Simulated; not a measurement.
# Run report: NaLuO2, band-structure calculation

The run: band-structure calculation of NaLuO2 (R-3m, 4 atoms in the cell). Method and program: DFT, r2SCAN, plane waves, PAW, no spin polarisation.

The structure derives from a Materials Project entry. The geometry comes from this level: r2SCAN (a point of a series of strains). It belongs to a series of runs on one base structure; here: hydrostatic strain +3.6%. Figures and captions count atoms from 1; the log counts them from 0 in places.

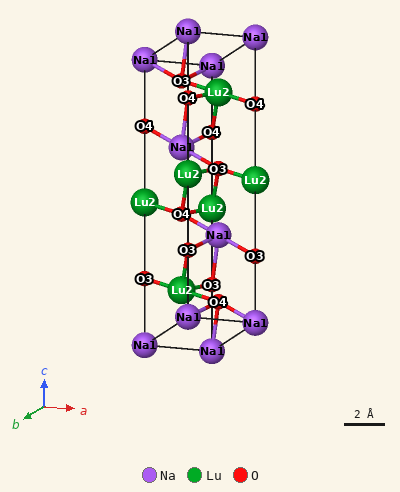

*The structure as given in the input (ball-and-stick view of the cell 3 times as large as that of the calculation, set on its symmetry axes, seen at an oblique angle; atoms are numbered from 1 in the order of the input). An atom can appear more than once, as a periodic image.*

Near neighbours in the periodic cell (some may lie outside the picture): Na has 6 O at 2.62 Å; Lu has 6 O at 2.29 Å; O has 3 Lu at 2.29 Å and 3 Na at 2.62 Å.

### Input file
```yaml
crystal:
  lattice:
    - [1.7185909983, 0.9922289755, 5.6781599384]
    - [-1.7185909983, 0.9922289755, 5.6781599384]
    - [0.0, -1.984457951, 5.6781599384]
  atoms:
    - { symbol: Na, position: [0.0, 0.0, 0.0] }
    - { symbol: Lu, position: [0.5, 0.5, 0.5] }
    - { symbol: O, position: [0.2332849396, 0.2332849396, 0.2332849396] }
    - { symbol: O, position: [0.7667150604, 0.7667150604, 0.7667150604] }
kpoints:
  mp_grid: { grid: [10, 10, 10] }
  band_path:
    path:
      - [0.0, 0.0, 0.0]
      - [0.5, 0.5, 0.5]
      - [0.8129761678, 0.1870238322, 0.5]
      - [0.5, -0.1870238322, 0.1870238322]
      - [0.5, 0.0, 0.0]
      - [0.3435119161, -0.3435119161, 0.0]
      - [0.6564880839, 0.0, 0.3435119161]
      - [0.5, 0.0, 0.5]
    npoints: 1
hamiltonian:
  xc: r2scan
scf:
  occupations: { method: fixed }
  n_extra_bands: 5
output:
  forces: true
  stress: true
  eigenvalues: true
  write_density: true
  write_potential: true
  elf: true
  volumetric_format: npy
```

Run as:
```bash
dft run input.yaml --threads 4 --pin off --max-ram 4608MiB --backend cpu --events-out ev --progress --plain --runs-dir out
```

### What the program printed
```
basis.fft_grid_basis auto: the FFT boxes are laid along the combinations [[1, -1, 0], [0, 1, 0], [0, -1, 1]] of the cell's own vectors, 3.437, 6.015 and 3.437 Å long. The dense box has 27×45×27 points. Along the cell's own vectors, as sized, it would have 45×45×45, 2.78 times as many. Of the 12 symmetry operations that the crystal satisfies within crystal.symmetry.tolerance (time reversal apart; of a slab, those that keep its plane) the dense box along the cell's own vectors carries 12, and the one as laid loses 8 of those. basis.fft_grid_basis: typed keeps the cell's own vectors: state it where this run's energies or levels are differenced outside the engine with another run's, or held beside a run that keeps those vectors. Those combinations have planes normal to reciprocal vector 3, as the cell's own vectors have. Each planar average written beside output.write_density, output.write_potential has a row for each plane of the box: 27. The volumetric files lie along those combinations, not along the cell's own vectors: a cube or XSF file states them, and fields.json those of NumPy files.
scf.n_extra_bands = 5 over 23 filled bands (N_el = 46.0): the run solves 28 bands
Engine: dft, aarch64-unknown-linux-gnu
Pseudopotentials: kind: paw
Pseudopotential: Na, paw, valence charge 9, recommended cutoff 500 eV (meta_gga), Na.paw
Pseudopotential: Lu, paw, valence charge 25, recommended cutoff 500 eV (meta_gga), Lu.paw
Pseudopotential: O, paw, valence charge 6, recommended cutoff 500 eV (meta_gga), O.paw
Functional definition: r2SCAN
  parameter k0 = 0.174
  parameter k1 = 0.065
  parameter a1 = 4.9479
  exchange = r2scan_x(k0 = k0, k1 = k1, a1 = a1)
  correlation = r2scan_c
Crystal: 4 atoms, lattice volume = 58.096 Å³
Basis set: ecut = 500 eV, 1455 PW (Γ), FFT grids on a1−a2, a2, −a2+a3, exchange–correlation on 108×180×108 points (64 copies of the dense FFT grid, shifted against one another)
Bands: 28, of which v1, the nominal top of the filled ones, is band 23 counted from 1 (22 counted from 0)
Symmetry: 12 space group operations
Space group: R-3m (ITA 166), of the structure as read, at distance tolerance 3.9e-5 Å
k-points: 116 of 1000
Non-local potential: Na, projectors of the file, l = 0: 3, l = 1: 2, l = 2: 1
Non-local potential: Lu, projectors of the file, l = 0: 3, l = 1: 2, l = 2: 2, l = 3: 3
Non-local potential: O, projectors of the file, l = 0: 2, l = 1: 2, l = 2: 1
PAW form: soft (Blöchl's): semilocal exchange-correlation on the pseudo side does not see the compensation charge
PAW frozen core: Na, regenerated for the run's functional (the file was generated under x = pbe(κ = 0.804, μ = 0.2195149727645171), c = pbe(β = 0.06672455060314922))
PAW frozen core: Lu, regenerated for the run's functional (the file was generated under x = pbe(κ = 0.804, μ = 0.2195149727645171), c = pbe(β = 0.06672455060314922))
PAW frozen core: O, regenerated for the run's functional (the file was generated under x = pbe(κ = 0.804, μ = 0.2195149727645171), c = pbe(β = 0.06672455060314922))
PAW one-centre angular grid: Na, 302 points (default); XC on 339 of its mesh's 2595 points in the sphere
PAW one-centre angular grid: Lu, 974 points (default); XC on 160 Gauss nodes
PAW one-centre angular grid: O, 302 points (default); XC on 160 Gauss nodes
Initial density: superposition of atomic densities (neutral atoms: chi_scale 0, normalization atom), corrected by the library's trained network
Initial wavefunctions: pseudopotential atomic-orbital guess
Functional: x = r2scan, c = r2scan; τ floored in thin density (d = 2e-4 eV/Å³)
SCF iter   1: F=—  HF=-17376.334299 eV  |F-HF|=—  |Δ(HF+E_count)|=         —  Δρ=1.01e-2  dr2=4.50e-2  dr2_τ=1.11e-1  ethr=1.77e-3  ⟨swp⟩=4.9  Hψ=12234  notcnv=0  defer=330
preconditioner: auto → Resta (q_TF=auto, 2.624 Å⁻¹)  ε∞=4.4  [insulator: Δε(μ)=3.936 eV  Ē_g=17.237 eV  n_scr=22 (ndim 8)  ℏωp=31.6 eV  f_vac=0.122  ε∞_Penn≈4.4]
SCF iter   2: F=—  HF=-17376.382649 eV  |F-HF|=—  |Δ(HF+E_count)|=   4.83e-2  Δρ=6.08e-3  dr2=1.43e-2  dr2_τ=3.58e-3  ethr=9.77e-5  ⟨swp⟩=3.0  Hψ=7354  notcnv=0  defer=345
SCF iter   3: F=—  HF=-17376.373566 eV  |F-HF|=—  |Δ(HF+E_count)|=   9.08e-3  Δρ=3.66e-3  dr2=4.30e-3  dr2_τ=5.38e-4  ethr=3.11e-5  ⟨swp⟩=2.9  Hψ=6216  notcnv=0  defer=345
SCF iter   4: F=—  HF=-17376.373309 eV  |F-HF|=—  |Δ(HF+E_count)|=   2.57e-4  Δρ=1.14e-3  dr2=5.18e-4  dr2_τ=5.59e-5  ethr=9.34e-6  ⟨swp⟩=3.0  Hψ=7079  notcnv=0  defer=345
SCF iter   5: F=—  HF=-17376.373325 eV  |F-HF|=—  |Δ(HF+E_count)|=   1.61e-5  Δρ=2.08e-4  dr2=1.60e-5  dr2_τ=2.53e-6  ethr=1.13e-6  ⟨swp⟩=2.2  Hψ=4856  notcnv=0  defer=345
SCF iter   6: F=—  HF=-17376.373338 eV  |F-HF|=—  |Δ(HF+E_count)|=   1.31e-5  Δρ=6.75e-5  dr2=2.62e-6  dr2_τ=2.51e-7  ethr=3.48e-8  ⟨swp⟩=2.0  Hψ=5384  notcnv=0  defer=120
SCF iter   7: F=—  HF=-17376.373339 eV  |F-HF|=—  |Δ(HF+E_count)|=   7.47e-7  Δρ=1.35e-5  dr2=1.17e-7  dr2_τ=1.64e-8  ethr=5.70e-9  ⟨swp⟩=2.0  Hψ=4880  notcnv=0  defer=122
SCF iter   8: F=-17376.373339 eV  HF=-17376.373339 eV  |F-HF|=1.32e-8  |Δ(HF+E_count)|=   4.73e-8  Δρ=4.49e-6  dr2=1.33e-8  dr2_τ=1.37e-9  ethr=2.17e-10  ⟨swp⟩=15.5  Hψ=28806  notcnv=0
SCF 1 converged in 8 iterations: F = -17376.373339 eV  dr2 = 1.33e-8
  Residual-converged pass: ⟨swp⟩=1.1  Hψ=3725  notcnv=0  max |occ|·‖R‖ = 7.1e-9 eV (tolerance 1.0e-8 eV)  dr2=1.33e-8  dr2_τ=1.37e-9  dr2_onsite=4.64e-8  max |Δocc| = 0.0e0
  greatest PAW one-centre occupation: 1.000 electrons in one spin orbital (limit 2), on the Na atom at site 0 (counted from 0), in its partial waves of l = 0
```

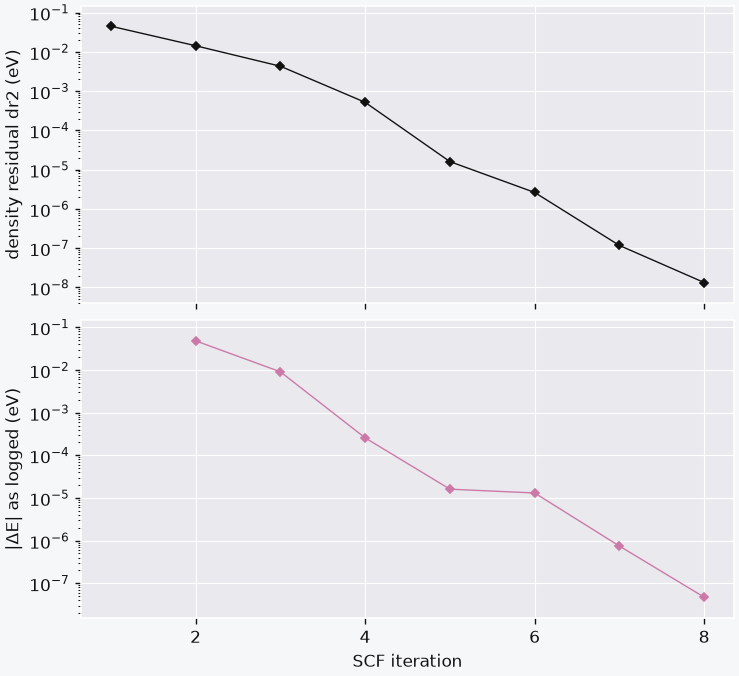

*Convergence of the self-consistent field: density residual dr2 and size of the energy change against the SCF iteration.*

The residual falls at every step.

```
NSCF: frozen V_eff on 8 k-points
SCF converged after 8 iterations
Free energy (F): -17376.373339 eV
Harris-Foulkes:  -17376.373339 eV  (|F-HF|=1.32e-8)
Internal energy: -17376.373339 eV  (E = F + TS)
E sigma→0 (E₀):  -17376.373339 eV
Fermi energy:    7.798682 eV
--- Per-component energies (eV) ---
  E_band       = -251.981500
  E_kinetic    = 891.474797
  E_local      = -9395.232143  (includes V_loc(G=0)·N_el)
  E_nonlocal   = 780.768666
  E_hartree    = 3880.354566
  E_xc         = -400.160509
  E_vxc        = -562.132730  (∫ρ·V_xc dr)
  E_paw        = -7970.450967  (= ΣΔE_a)
  E_vpaw       = 237.426494  (= ΣTr[D̂ρ^β])
  E_aug_tail   = 0.002063  (compensation charges beyond the density's cutoff)
  E_vtau       = 35.005162  (kinetic-family band-sum trace: ∫τ·v_τ [+ j·A + Jᵃ·Aᵃ] dr)
  E_ewald      = -5163.717187
  E_core_change = 0.587374  (= ΣΔE_core)
  E_smearing   = -0.000000  (= −TS)
  E_closure    = -0.000000  (closes the sum)
  Σ components = -17376.373339   (vs F -17376.373339, Δ=0.00e0)
--- Forces (eV/Å), atoms counted from 1 ---
  atom   1  Na    -0.00000000     0.00000000     0.00000000
  atom   2  Lu    -0.00000000    -0.00000000    -0.00000000
  atom   3  O      0.00000000    -0.00000000    -0.00012042
  atom   4  O     -0.00000000     0.00000000     0.00012042
  max |Σ_I F_I| component: 2.31e-18 eV/Å
--- Stress (GPa, compression-positive) ---
      -10.376559       0.000000       0.000000
        0.000000     -10.376559      -0.000000
        0.000000      -0.000000      -5.803268
  P = ⅓ Tr σ = -8.8521 GPa (-88.521 kbar)
--- Band table (eV; the first three rows and the last of 116) ---
  k-point 0: bands = ["-46.9935", "-44.4209", "-17.3770", "-16.8491", "-16.8491", "-14.8350", "-14.8168", "-14.8168", "-9.3960", "-8.3477", "4.5743", "5.6345", "5.6345", "5.6379", "5.6379", "5.6524", "5.9359", "5.9856", "5.9856", "6.0779", "7.6540", "7.7987", "7.7987", "11.5688", "14.7384", "14.7384", "15.6083", "16.2501"]
  k-point 1: bands = ["-46.9911", "-44.4206", "-17.3584", "-16.9195", "-16.8601", "-14.8341", "-14.8235", "-14.8182", "-9.2947", "-8.3980", "4.6910", "5.5374", "5.6019", "5.6335", "5.6617", "5.7142", "5.9492", "5.9864", "5.9986", "6.1159", "7.4569", "7.6897", "7.7072", "11.9832", "14.5142", "14.9318", "15.5750", "16.3604"]
  k-point 2: bands = ["-46.9848", "-44.4197", "-17.3110", "-17.0943", "-16.8888", "-14.8408", "-14.8315", "-14.8218", "-9.0513", "-8.5130", "4.9376", "5.4620", "5.5331", "5.6668", "5.6877", "5.7484", "5.9740", "5.9837", "6.0403", "6.2069", "6.8211", "7.4984", "7.7051", "12.7908", "14.2237", "15.4431", "15.4892", "16.6559"]
  k-point 115: bands = ["-46.9935", "-44.4210", "-17.3731", "-16.8491", "-16.8491", "-14.8473", "-14.8169", "-14.8169", "-9.3193", "-8.4226", "5.1786", "5.3633", "5.6304", "5.6304", "5.6675", "5.6675", "5.9339", "5.9853", "5.9853", "6.0779", "6.9446", "7.7555", "7.7555", "13.3193", "13.7239", "14.7878", "14.7878", "15.7894"]
```

### File rho_z.tsv
```
# z_ang	rho[e/angstrom^3]
# format = dft-planar-average/11
# lattice	1.718590998	0.992228975	5.678159938
# lattice	-1.718590998	0.992228975	5.678159938
# lattice	0.000000000	-1.984457951	5.678159938
# sites	4
# site	11	0.000000000	0.000000000	0.000000000
# site	71	0.000000000	0.000000000	8.517239908
# site	8	0.000000000	0.000000000	3.973887595
# site	8	0.000000000	0.000000000	13.060592220
0.000000	7.634074e-1
0.222776	7.368648e-1
0.445552	6.687290e-1
0.668327	5.868424e-1
0.891103	5.213026e-1
1.113879	4.918588e-1
1.336655	5.012153e-1
1.559430	5.415064e-1
1.782206	6.127316e-1
2.004982	7.299607e-1
2.227758	9.077806e-1
2.450533	1.136096e0
2.673309	1.363559e0
2.896085	1.509125e0
3.118861	1.509125e0
3.341637	1.363559e0
3.564412	1.136096e0
3.787188	9.077806e-1
4.009964	7.299607e-1
4.232740	6.127316e-1
4.455515	5.415064e-1
4.678291	5.012153e-1
4.901067	4.918588e-1
5.123843	5.213026e-1
5.346619	5.868424e-1
5.569394	6.687290e-1
5.792170	7.368648e-1
```

### File v_z.tsv
```
# z_ang	v_es[eV]	v_tot[eV]
# format = dft-planar-average/11
# xc	r2scan
# density_cutoff_ev	2000
# datasets	Na=:simpson_from_first_knot:soft:shift=0	Lu=:simpson_from_first_knot:soft:shift=0	O=:simpson_from_first_knot:soft:shift=0
# lattice	1.718590998	0.992228975	5.678159938
# lattice	-1.718590998	0.992228975	5.678159938
# lattice	0.000000000	-1.984457951	5.678159938
# sites	4
# site	11	0.000000000	0.000000000	0.000000000
# site	71	0.000000000	0.000000000	8.517239908
# site	8	0.000000000	0.000000000	3.973887595
# site	8	0.000000000	0.000000000	13.060592220
0.000000	6.796168e0	-3.115378e0
0.222776	6.618743e0	-3.290477e0
0.445552	6.361030e0	-3.552929e0
0.668327	6.208166e0	-3.679751e0
0.891103	6.041048e0	-3.756159e0
1.113879	5.725326e0	-4.020707e0
1.336655	5.200268e0	-4.597443e0
1.559430	4.533605e0	-5.382445e0
1.782206	3.864027e0	-6.286604e0
2.004982	3.289519e0	-7.179068e0
2.227758	2.848963e0	-7.859347e0
2.450533	2.595102e0	-8.269485e0
2.673309	2.531902e0	-8.427812e0
2.896085	2.525320e0	-8.438539e0
3.118861	2.525320e0	-8.438539e0
3.341637	2.531902e0	-8.427812e0
3.564412	2.595102e0	-8.269485e0
3.787188	2.848963e0	-7.859347e0
4.009964	3.289519e0	-7.179068e0
4.232740	3.864027e0	-6.286604e0
4.455515	4.533605e0	-5.382445e0
4.678291	5.200268e0	-4.597443e0
4.901067	5.725326e0	-4.020707e0
5.123843	6.041048e0	-3.756159e0
5.346619	6.208166e0	-3.679751e0
5.569394	6.361030e0	-3.552929e0
5.792170	6.618743e0	-3.290477e0
```

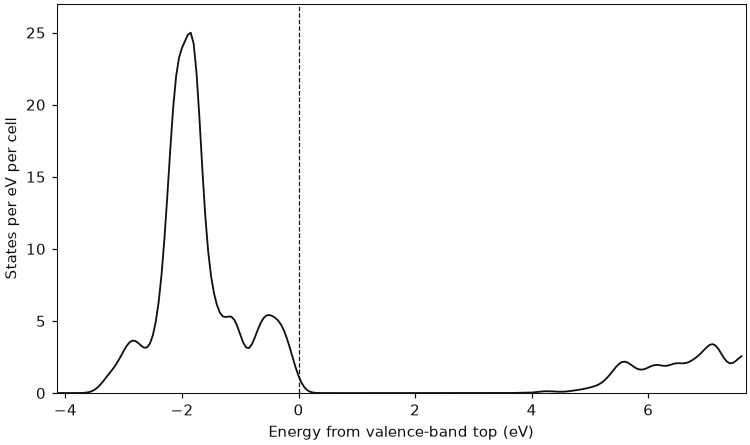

*Density of states (the curve is built from the levels of the k mesh with Gaussians 0.3 eV wide, which also blur the band edges), with energies from the valence-band top.*

There is a gap of 3.77 eV on the k-point mesh. Small ripples come from the finite k-point mesh.

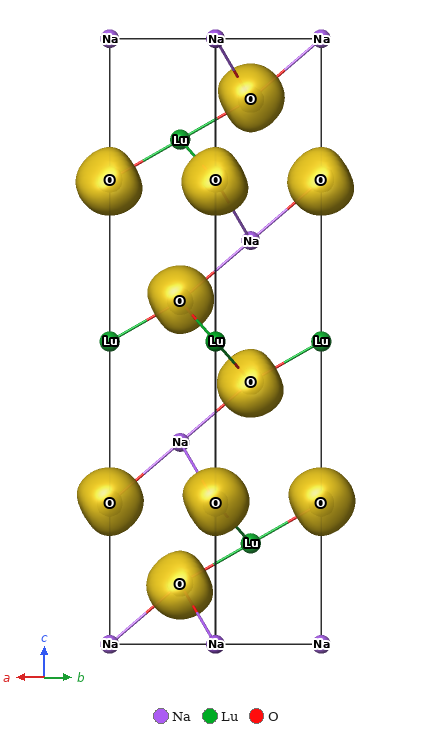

*Isosurface of the electron localisation function at 0.7 (yellow), seen along [110]. Only the valence region is drawn (cores and ρ < 0.01 e/Å³ removed). Sticks mark near contacts. The outline is the cell set on symmetry axes.*

Values along the shortest contacts: Lu–O (2.29 Å): the ELF peaks at about 0.80 in the valence shell of O, 0.6 Å from its nucleus, and drops to about 0.10 between the two atoms. In a PAW calculation such maps are meaningful between the atoms, not at the nuclei.

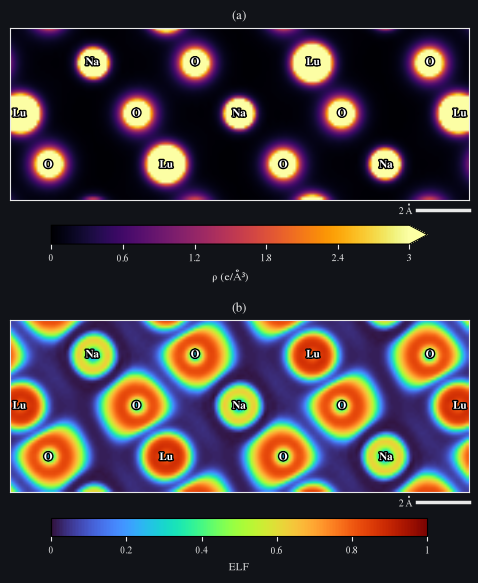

*(a) valence pseudo-density; (b) electron localisation function on the (110) plane of the conventional cell.*

The section cuts through Na, Lu and O sites. Lu–O (2.29 Å): ρ at the midpoint is about 0.42 e/Å³; the ELF peaks at about 0.80 in the valence shell of O, 0.6 Å from its nucleus, and drops to about 0.10 between the two atoms. Away from the nuclei the density in this plane falls to 0.02 e/Å³ at its lowest. The strong features right at Na and Lu lie inside the PAW spheres (semicore, d or f shells) and say nothing about bonding.

### Summary

- outcome: converged
- space group (tolerance 0.01 Å): R-3m (166)
- electrons treated: 46
- free energy: −17376.3733 eV
- Fermi energy: 7.799 eV
- gap on the k-point mesh: 3.77 eV
- pressure: −8.85 GPa
- largest force (length of the vector): under 0.001 eV/Å
- hardware: 4 threads of Arm Neoverse V1, 24 GiB of memory available, shared host
- wall time: 10 s (CPU time 39 s)
- peak memory: 0.63 GiB

The cell is under a tension of 8.9 GPa at this level, so it is not at its equilibrium volume.
